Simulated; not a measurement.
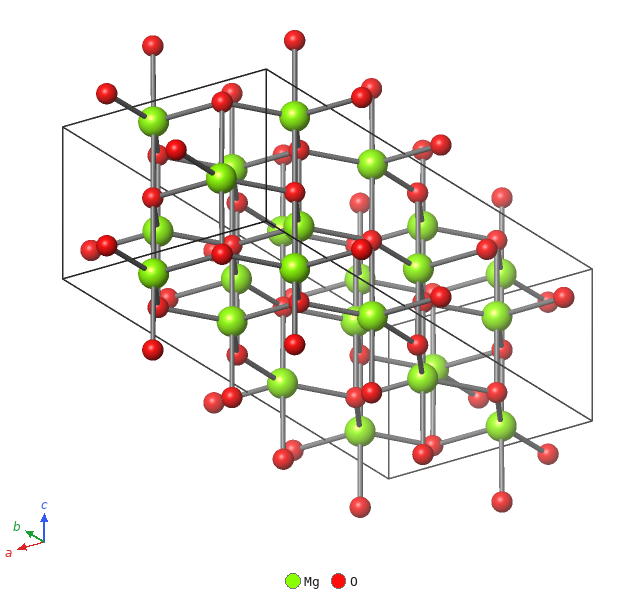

The image is a ball-and-stick drawing of a crystal, viewed from a general direction. The parallelepiped is the conventional unit cell. A few atoms beyond the faces are included.

MgO, space group Ibam (No. 72), a = 6.12 Å, b = 14.40 Å, c = 4.16 Å, α = 90.00°, β = 90.00°, γ = 90.00°.

Electronic-structure method: DFT, r2SCAN, plane waves, PAW. Parameters: wavefunction cutoff 500 eV, k-points about 0.30 Å⁻¹ apart, no spin polarisation.

What is the band gap, if any?

An insulator at this level, with a gap of 3.75 eV, direct.

State the electronic part of the dielectric constant.

ε∞ averages 2.8.

Origin of the cell: a structure listed in the Materials Project. Earlier steps of the study, as a rule a relaxation of our own, may have changed the cell and positions, so they can lie some per cent off the listed ones. It was run through an electronic-structure code as a DFT input.

The run behind this (16 atoms in its input) took 5 min of wall time on one NVIDIA H100 GPU, with 2 threads of AMD EPYC 7R13 (Zen 3). The host was shared, and the program was a development build.
